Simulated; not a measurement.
# Single-point calculation of Gd2CCl (part 1 of 2)

System: Gd2CCl (R-3m, 16 atoms in the cell).
Method: DFT PBE, scalar-relativistic, plane waves, PAW, spin-polarised.

The structure derives from a Materials Project entry. It belongs to a series of runs on one base structure; here: the perfect crystal in a cell of 16 atoms. Figures and captions count atoms from 1; the log counts them from 0 in places.

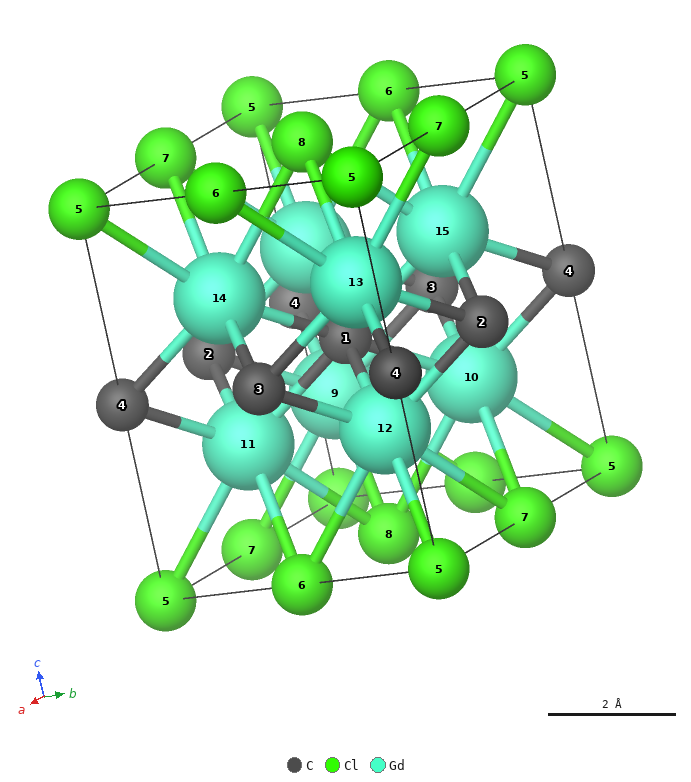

Figure 1. The structure as given in the input (ball-and-stick view of the cell of the calculation, seen slightly off an axis; atoms are numbered from 1 in the order of the input). An atom can appear more than once, as a periodic image.

## Results in brief

| quantity | value |
| --- | --- |
| outcome | converged |
| space group (tolerance 0.01 Å) | R-3m (166) |
| electrons treated | 188 |
| free energy | −79996.9913 eV |
| Fermi energy | 13.269 eV |
| gap on the k-point mesh | none (metallic) |
| net moment of the cell | 56.87 μB |
| integrated absolute moment | 57.76 μB |
| pressure | −0.07 GPa |
| largest force (length of the vector) | 0.027 eV/Å |
| hardware | 8 threads of Arm Neoverse V2, 24 GiB of memory available, shared host |
| wall time | 21 s (CPU time 2.7 min) |
| peak memory | 2.6 GiB |

## Remarks

The electronic state found may not be the lowest one.

## The input
```yaml
crystal:
  lattice:
    - [3.6972891919, 6.4038927306, -1.6e-09]
    - [-3.6972891919, 6.4038927306, -1.6e-09]
    - [0.0, 4.269261822, 6.871040201]
  atoms:
    - { symbol: C, position: [0.5, 0.5, 0.5], spin: -0.12 }
    - { symbol: C, position: [0.5, 0.0, 0.5], spin: -0.12 }
    - { symbol: C, position: [0.0, 0.5, 0.5], spin: -0.12 }
    - { symbol: C, position: [0.0, 0.0, 0.5], spin: -0.12 }
    - { symbol: Cl, position: [1.0, 1.0, 0.0] }
    - { symbol: Cl, position: [0.0, 0.5, 0.0] }
    - { symbol: Cl, position: [0.5, 0.0, 0.0] }
    - { symbol: Cl, position: [0.5, 0.5, 0.0] }
    - { symbol: Gd, position: [0.2299644, 0.2299644, 0.3101068001], spin: 7.59 }
    - { symbol: Gd, position: [0.2299644, 0.7299644, 0.3101068001], spin: 7.59 }
    - { symbol: Gd, position: [0.7299644, 0.2299644, 0.3101068001], spin: 7.59 }
    - { symbol: Gd, position: [0.7299644, 0.7299644, 0.3101068001], spin: 7.59 }
    - { symbol: Gd, position: [0.7700356, 0.7700356, 0.6898931999], spin: 7.59 }
    - { symbol: Gd, position: [0.7700356, 0.2700356, 0.6898931999], spin: 7.59 }
    - { symbol: Gd, position: [0.2700356, 0.7700356, 0.6898931999], spin: 7.59 }
    - { symbol: Gd, position: [0.2700356, 0.2700356, 0.6898931999], spin: 7.59 }
basis:
  ecutwfc: 420
  xc_grid: 2
kpoints:
  mp_grid: { grid: [4, 4, 4], shift: [0.0, 0.0, 0.0] }
hamiltonian:
  xc: pbe
scf:
  occupations: { method: gaussian, width: 0.05 }
  lower_state_search: "off"
output:
  forces: true
  stress: true
  eigenvalues: true
  populations: true
magnetization:
  spin_polarized: true
```

Launch command:
```bash
dft run input.yaml --threads 8 --pin off --max-ram 14336MiB --backend cpu --events-out ev --progress --plain --runs-dir out
```

## The program's output
```
Gd: projections on atomic orbitals take those of the free atom [Kr 4d10] 4f7 5s2 5p6 5d1 6s2, of charge +0.00 (hamiltonian.pseudopotentials.projection_atoms); the dataset's partial waves leave at most 2.5e-4 of an orbital's norm unspanned inside its sphere
Engine: dft, aarch64-unknown-linux-gnu
Pseudopotentials: kind: paw
Pseudopotential: C, paw, valence charge 4, recommended cutoff 420 eV (normal), C.paw
Pseudopotential: Cl, paw, valence charge 7, recommended cutoff 420 eV (normal), Cl.paw
Pseudopotential: Gd, paw, valence charge 18, recommended cutoff 420 eV (normal), Gd.paw
Functional definition: PBE
  parameter kappa = 0.804
  parameter beta = 0.06672455060314922
  exchange = pbe_x(kappa = kappa, mu = beta*pi^2/3)
  correlation = pbe_c(beta = beta)
Crystal: 16 atoms, lattice volume = 325.372 Å³
Basis set: ecut = 420 eV, 6395 PW (Γ), exchange–correlation on 100×100×120 points (8 copies of the dense FFT grid, shifted against one another)
Bands: 150, of which v1, the nominal top of the filled ones, is band 94 counted from 1 (93 counted from 0)
Symmetry: 48 space group operations
Space group: R-3m (ITA 166), of the structure as read, at distance tolerance 6.9e-5 Å
Magnetic group: BNS 166.97 (UNI 1327), of the structure as read, at distance tolerance 6.9e-5 Å
k-points: 13 of 64
Non-local potential: C, projectors of the file, l = 0: 2, l = 1: 2, l = 2: 1
Non-local potential: Cl, projectors of the file, l = 0: 2, l = 1: 2, l = 2: 2
Non-local potential: Gd, projectors of the file, l = 0: 3, l = 1: 2, l = 2: 2, l = 3: 3
PAW form: soft (Blöchl's): semilocal exchange-correlation on the pseudo side does not see the compensation charge
PAW one-centre angular grid: C, 110 points (default); XC on 64 Gauss nodes
PAW one-centre angular grid: Cl, 110 points (default); XC on 64 Gauss nodes
PAW one-centre angular grid: Gd, 590 points (default); XC on 64 Gauss nodes
Initial density: superposition of atomic densities (chi_scale 0.1, normalization cell, long waves kept (reshape's long-wave potential 0.25 eV rms))
Starting moments: Σ|m| = 61.2 μB on 12 of 16 sites
Initial wavefunctions: pseudopotential atomic-orbital guess
Functional: x = pbe(κ = 0.804, μ = 0.2195149727645171), c = pbe(β = 0.06672455060314922)
SCF iter   1: F=—  HF=-80042.427665 eV  |F-HF|=—  |Δ(HF+E_count)|=         —  Δρ=2.22e-1 (↑2.22e-1 ↓1.59e-1)  dr2=1.04e3  dr2_m=3.91e1  M=44.830 μB ∫|m|=45.934 μB  β_m=0.10  ethr=3.10e-3  ⟨swp⟩=5.6  Hψ=13925  notcnv=0  defer=47
Mixer restart at iter 1: flushing history
preconditioner: auto → Kerker (q_TF=auto, 2.490 Å⁻¹)  [metal: Δε(μ)=0.001 eV  Ē_g=11.111 eV  σ=0.050 eV  W_gap=0.02  n_scr=76 (ndim 8)  ℏωp=27.0 eV  f_vac=0.000  D(μ)=114.94/eV (n_scr^D=2800)]
spin=Collinear: Kerker preconditioning applied to the charge; magnetization (m = ρ↑ − ρ↓) channel mixes plain (no charge-response kernel on spin).
SCF iter   2: F=—  HF=-80019.616065 eV  |F-HF|=—  |Δ(HF+E_count)|=    2.28e1  Δρ=2.32e-1 (↑1.79e-1 ↓2.32e-1)  dr2=2.79e2  dr2_m=1.14e2  M=57.582 μB ∫|m|=58.788 μB  β_m=0.08  ethr=3.10e-3  ⟨swp⟩=3.7  Hψ=8468  notcnv=0  defer=577
Mixer restart at iter 2: flushing history
SCF iter   3: F=—  HF=-80014.608556 eV  |F-HF|=—  |Δ(HF+E_count)|=    5.01e0  Δρ=2.13e-1 (↑1.68e-1 ↓2.13e-1)  dr2=2.11e2  dr2_m=1.00e2  M=57.269 μB ∫|m|=58.544 μB  β_m=0.13  ethr=3.10e-3  ⟨swp⟩=2.8  Hψ=6339  notcnv=0  defer=548
Mixer restart at iter 3: flushing history
SCF iter   4: F=—  HF=-80009.875571 eV  |F-HF|=—  |Δ(HF+E_count)|=    4.73e0  Δρ=1.85e-1 (↑1.50e-1 ↓1.85e-1)  dr2=1.27e2  dr2_m=7.94e1  M=56.888 μB ∫|m|=58.669 μB  β_m=0.23  ethr=3.10e-3  ⟨swp⟩=2.6  Hψ=6339  notcnv=0  defer=552
Mixer restart at iter 4: flushing history
SCF iter   5: F=—  HF=-80007.139559 eV  |F-HF|=—  |Δ(HF+E_count)|=    2.74e0  Δρ=1.43e-1 (↑1.23e-1 ↓1.43e-1)  dr2=7.71e1  dr2_m=5.04e1  M=56.921 μB ∫|m|=58.440 μB  β_m=0.30  ethr=3.10e-3  ⟨swp⟩=3.0  Hψ=6741  notcnv=0  defer=557
SCF iter   6: F=—  HF=-79999.707905 eV  |F-HF|=—  |Δ(HF+E_count)|=    7.43e0  Δρ=9.72e-2 (↑9.63e-2 ↓9.72e-2)  dr2=2.24e1  dr2_m=2.71e1  M=56.898 μB ∫|m|=58.149 μB  β_m=1.00  ethr=3.10e-3  ⟨swp⟩=3.8  Hψ=7184  notcnv=0  defer=565
SCF iter   7: F=—  HF=-79992.256490 eV  |F-HF|=—  |Δ(HF+E_count)|=    7.45e0  Δρ=2.53e-2 (↑2.12e-2 ↓2.53e-2)  dr2=5.77e0  dr2_m=6.03e-1  M=57.052 μB ∫|m|=58.116 μB  β_m=1.00  ethr=3.10e-3  ⟨swp⟩=4.9  Hψ=9210  notcnv=0  defer=554
SCF iter   8: F=—  HF=-79993.220385 eV  |F-HF|=—  |Δ(HF+E_count)|=   9.64e-1  Δρ=8.18e-3 (↑7.85e-3 ↓8.18e-3)  dr2=1.91e0  dr2_m=3.97e-3  M=56.579 μB ∫|m|=57.472 μB  β_m=0.30  ethr=3.07e-3  ⟨swp⟩=3.2  Hψ=7131  notcnv=0  defer=550
Mixer restart at iter 8: flushing history
spin-set hold released at iteration 8 (site moments contracting): the magnetisation degrees of freedom join the quasi-Newton model from the next iteration; the mixer history was flushed
SCF iter   9: F=—  HF=-79995.220216 eV  |F-HF|=—  |Δ(HF+E_count)|=    2.00e0  Δρ=6.31e-3 (↑6.31e-3 ↓6.27e-3)  dr2=1.55e0  dr2_m=5.14e-3  M=56.851 μB ∫|m|=57.752 μB  β_m=0.65  ethr=1.02e-3  ⟨swp⟩=2.3  Hψ=5498  notcnv=0  defer=550
SCF iter  10: F=—  HF=-79997.676440 eV  |F-HF|=—  |Δ(HF+E_count)|=    2.46e0  Δρ=1.83e-2 (↑6.32e-3 ↓1.83e-2)  dr2=2.21e0  dr2_m=1.24e-1  M=56.279 μB ∫|m|=57.022 μB  β_m=0.48  ethr=8.24e-4  ⟨swp⟩=3.5  Hψ=7026  notcnv=0  defer=551
SCF iter  11: F=—  HF=-79997.126350 eV  |F-HF|=—  |Δ(HF+E_count)|=   5.50e-1  Δρ=2.62e-3 (↑2.52e-3 ↓2.62e-3)  dr2=5.61e-1  dr2_m=4.54e-4  M=56.909 μB ∫|m|=57.803 μB  β_m=0.74  ethr=8.24e-4  ⟨swp⟩=3.7  Hψ=8032  notcnv=0  defer=550
SCF iter  12: F=—  HF=-79997.035615 eV  |F-HF|=—  |Δ(HF+E_count)|=   9.07e-2  Δρ=1.44e-3 (↑1.44e-3 ↓1.38e-3)  dr2=1.85e-1  dr2_m=2.52e-4  M=56.875 μB ∫|m|=57.767 μB  β_m=0.87  ethr=2.98e-4  ⟨swp⟩=3.5  Hψ=4645  notcnv=0  defer=550
SCF iter  13: F=—  HF=-79996.991700 eV  |F-HF|=—  |Δ(HF+E_count)|=   4.39e-2  Δρ=3.93e-4 (↑3.93e-4 ↓3.88e-4)  dr2=2.26e-3  dr2_m=3.83e-5  M=56.856 μB ∫|m|=57.738 μB  β_m=0.93  ethr=9.86e-5  ⟨swp⟩=3.7  Hψ=7593  notcnv=0  defer=550
SCF iter  14: F=—  HF=-79996.991329 eV  |F-HF|=—  |Δ(HF+E_count)|=   3.70e-4  Δρ=1.53e-4 (↑1.43e-4 ↓1.53e-4)  dr2=5.34e-4  dr2_m=6.83e-6  M=56.862 μB ∫|m|=57.747 μB  β_m=0.85  ethr=1.20e-6  ⟨swp⟩=2.7  Hψ=6563  notcnv=0  defer=550
SCF iter  15: F=—  HF=-79996.991238 eV  |F-HF|=—  |Δ(HF+E_count)|=   9.11e-5  Δρ=6.67e-5 (↑6.31e-5 ↓6.67e-5)  dr2=4.81e-5  dr2_m=1.74e-6  M=56.864 μB ∫|m|=57.752 μB  β_m=0.93  ethr=2.84e-7  ⟨swp⟩=2.3  Hψ=5411  notcnv=0  defer=550
SCF iter  16: F=—  HF=-79996.991316 eV  |F-HF|=—  |Δ(HF+E_count)|=   7.74e-5  Δρ=3.47e-5 (↑1.80e-5 ↓3.47e-5)  dr2=1.16e-5  dr2_m=4.55e-7  M=56.866 μB ∫|m|=57.757 μB  β_m=0.95  ethr=2.56e-8  ⟨swp⟩=2.0  Hψ=5988  notcnv=0  defer=550
SCF iter  17: F=—  HF=-79996.991316 eV  |F-HF|=—  |Δ(HF+E_count)|=   4.88e-7  Δρ=1.01e-5 (↑6.72e-6 ↓1.01e-5)  dr2=1.10e-6  dr2_m=6.52e-8  M=56.866 μB ∫|m|=57.758 μB  β_m=0.98  ethr=6.17e-9  ⟨swp⟩=2.3  Hψ=5308  notcnv=0  defer=550
SCF iter  18: F=—  HF=-79996.991316 eV  |F-HF|=—  |Δ(HF+E_count)|=   2.17e-7  Δρ=3.73e-6 (↑2.83e-6 ↓3.73e-6)  dr2=1.28e-7  dr2_m=3.13e-9  M=56.866 μB ∫|m|=57.758 μB  β_m=0.99  ethr=5.84e-10  ⟨swp⟩=2.0  Hψ=5829  notcnv=0  defer=550
SCF iter  19: F=-79996.991316 eV  HF=-79996.991316 eV  |F-HF|=2.31e-8  |Δ(HF+E_count)|=   1.84e-8  Δρ=1.37e-6 (↑1.37e-6 ↓1.28e-6)  dr2=2.72e-8  dr2_m=4.16e-10  M=56.866 μB ∫|m|=57.759 μB  ethr=5.32e-11  ⟨swp⟩=15.3  Hψ=24087  notcnv=0
SCF 1 converged in 19 iterations: F = -79996.991316 eV  dr2 = 2.72e-8
  greatest PAW one-centre occupation: 0.999 electrons in one spin orbital (limit 2), on the Gd atom at site 15 (counted from 0), in its partial waves of l = 0
```

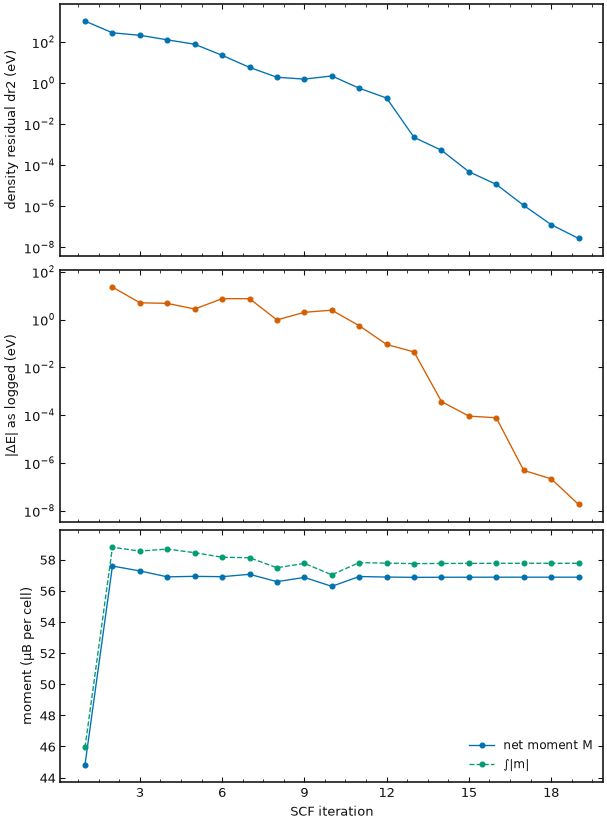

Figure 2. Convergence of the self-consistent field: density residual dr2, size of the energy change and magnetic moment against the SCF iteration. The residual falls almost steadily, with no more than small rises. The net moment goes from 44.8 to 56.9 μB per cell.

```
SCF converged after 19 iterations
Magnetization: 56.8662 μB (122.4331 up, 65.5669 down)
Absolute magnetization: 57.7585 μB (∫|ρ↑−ρ↓|, with the PAW one-centre terms)
Spin contamination: 0.1184 ħ² per cell (⟨S²⟩ above its minimum at these occupations)
Per-site moments (μB) at R_I (Å): [(-0.10473455844396282, 1.0319969917106693), (-0.10473455844396232, 1.0319969917106693), (-0.10473455844396275, 1.0319969917106693), (-0.10473455844396114, 1.031996991710669), (0.00032328535118596337, 1.2441352515634867), (0.00032328535118562277, 1.2441352515634867), (0.0003232853511859023, 1.2441352515634867), (0.0003232853511855255, 1.2441352515634867), (6.88631841020224, 1.0319969917106693), (6.886318410202242, 1.031996991710669), (6.886318410202241, 1.031996991710669), (6.88631841020224, 1.0319969917106693), (6.886318410202236, 1.0319969917106695), (6.886318410202237, 1.0319969917106695), (6.886318410202238, 1.0319969917106695), (6.886318410202237, 1.0319969917106695)]
Free energy (F): -79996.991316 eV
Harris-Foulkes:  -79996.991316 eV  (|F-HF|=2.31e-8)
Internal energy: -79996.986063 eV  (E = F + TS)
E sigma→0 (E₀):  -79996.988690 eV
Entropy (-TS):   -0.005253 eV (-0.328 meV/atom)
Fermi energy:    13.269106 eV
--- Per-component energies (eV) ---
  E_band       = 97.895261
  E_kinetic    = 4236.455969
  E_local      = -18356.070172  (includes V_loc(G=0)·N_el)
  E_nonlocal   = 2525.398416
  E_hartree    = 7647.132475
  E_xc         = -2499.466816
  E_vxc        = -2766.816359  (∫ρ·V_xc dr)
  E_paw        = -54622.463510  (= ΣΔE_a)
  E_vpaw       = -835.357430  (= ΣTr[D̂ρ^β])
  E_aug_tail   = 0.000377  (compensation charges beyond the density's cutoff)
  E_ewald      = -18927.972803
  E_smearing   = -0.005253  (= −TS)
  E_closure    = -0.000000  (closes the sum)
  Σ components = -79996.991316   (vs F -79996.991316, Δ=0.00e0)
--- Forces (eV/Å), atoms counted from 1 ---
  atom   1  C      0.00000000     0.00000000    -0.00000000
  atom   2  C     -0.00000000    -0.00000000    -0.00000000
  atom   3  C     -0.00000000     0.00000000    -0.00000000
  atom   4  C     -0.00000000     0.00000000     0.00000000
  atom   5  Cl     0.00000000     0.00000000    -0.00000000
  atom   6  Cl     0.00000000     0.00000000     0.00000000
  atom   7  Cl    -0.00000000     0.00000000    -0.00000000
  atom   8  Cl     0.00000000     0.00000000    -0.00000000
  atom   9  Gd    -0.00000000    -0.00000000    -0.02676589
  atom  10  Gd    -0.00000000    -0.00000000    -0.02676589
  atom  11  Gd    -0.00000000    -0.00000000    -0.02676589
  atom  12  Gd    -0.00000000    -0.00000000    -0.02676589
  atom  13  Gd     0.00000000     0.00000000     0.02676589
  atom  14  Gd     0.00000000     0.00000000     0.02676589
  atom  15  Gd    -0.00000000     0.00000000     0.02676589
  atom  16  Gd     0.00000000     0.00000000     0.02676589
  max |Σ_I F_I| component: 3.47e-17 eV/Å
```
